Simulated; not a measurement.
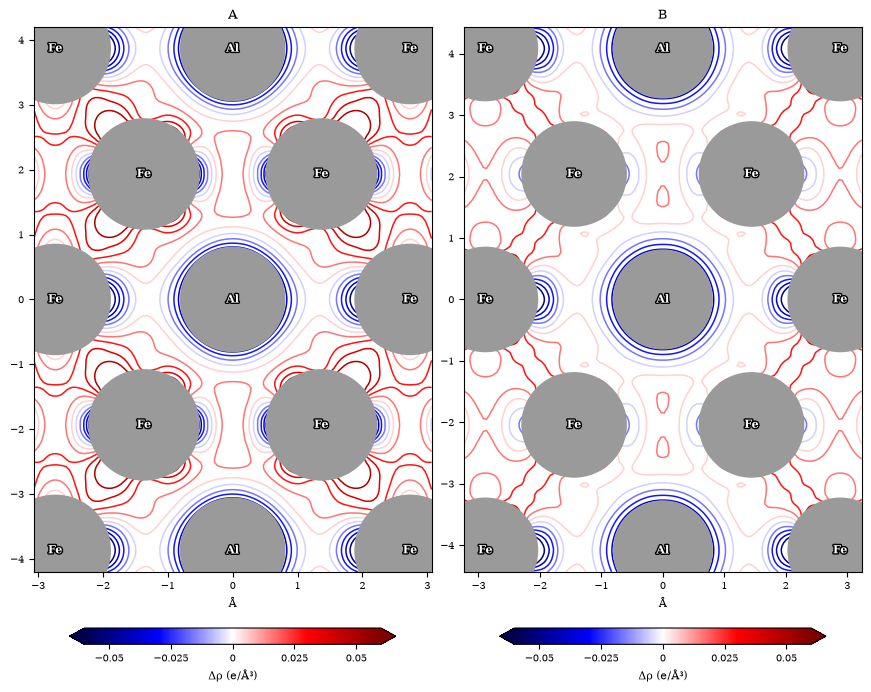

AlFe₃: deformation density on the (011) plane of the conventional cell at two volumes, with the same fractional coordinates and one colour scale. Grey discs cover the cores.

Space group Fm-3m; spin-polarised. The cell comes from a database of computed structures, not from a measurement.

Computed with DFT PBE, scalar-relativistic, plane waves, PAW.

Q: How do the two volumes compare, and how does the bonding charge respond?

A: B is the larger cell: A has 85 % of the volume of B.
- From B to A, Al–Fe goes from 2.50 to 2.37 Å, and Δρ at its midpoint from about zero to +0.011 e/Å³.
- From B to A, Fe–Fe goes from 2.50 to 2.37 Å, and Δρ at its midpoint from +0.03 to +0.05 e/Å³.
- The pressure is −3 GPa in B and 27 GPa in A.
- The rearranged charge is 0.12 e an atom in B and 0.16 e in A.
- The net moment is 5.95 μB a cell in B and 3.10 μB in A.

Timing: of two timed runs behind this (inputs of 4 atoms), the shorter took 43 s of wall time and the longer 2.3 min, on 2 threads of Arm Neoverse N1. The hosts were shared with other jobs. The program was a development build.
